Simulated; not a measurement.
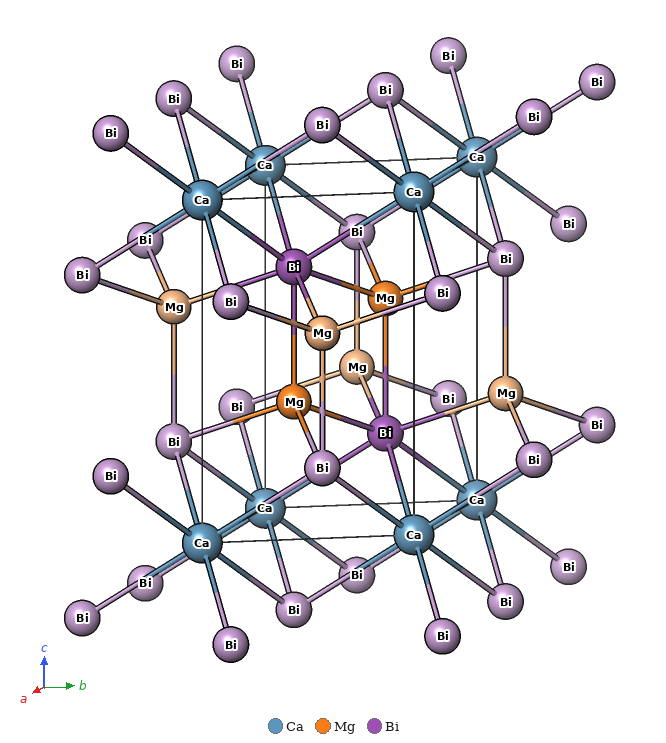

The figure gives a ball-and-stick picture of the atoms, viewed slightly off an axis. Atoms at the boundary of the conventional unit cell (the box) are drawn once for each face, edge or corner they touch. Every bond is drawn to its end, so some atoms lie outside the box, in fainter colours.

Unit-cell dimensions: a = 4.678 Å, b = 4.678 Å, c = 7.486 Å, α = 90.00°, β = 90.00°, γ = 120.00°.

A stick is drawn for Bi–Ca up to 4.07 Å, Bi–Mg up to 3.63 Å (cut-off distances).

> Read off the composition.

CaMg₂Bi₂. The cell holds 1 Ca, 2 Mg, 2 Bi, counting shared atoms by their share.

> What is the name of this structure type?

CaAl₂Si₂ type.

> Which atoms are bonded to Bi?

Each Bi has four Mg and three Ca (about 2.9 Å to Mg, 3.2 Å to Ca).

> What is Mg bonded to?

Four Bi in a tetrahedral arrangement at about 2.9 Å.

> Does the bonding give isolated units, chains, sheets or a framework?

With all bonds counted the structure is a three-dimensional framework. Leaving out the bonds to Ca, what remains is MgBi layers parallel to (001).

It goes back to a structure listed in the Materials Project. The final geometry of a relaxation with DFT, LDA, plane waves, PAW is shown.

The LDA relaxation behind this (5 atoms in its input) took 10 s (wall time) on 2 threads of AMD EPYC 7R13 (Zen 3), with a peak memory of 0.58 GiB. Launch command: `dft run input.yaml --threads 2 --pin off --max-ram 18432MiB --backend cpu --events-out ev --progress --plain --runs-dir out`. The host was shared, and the program was a development build.
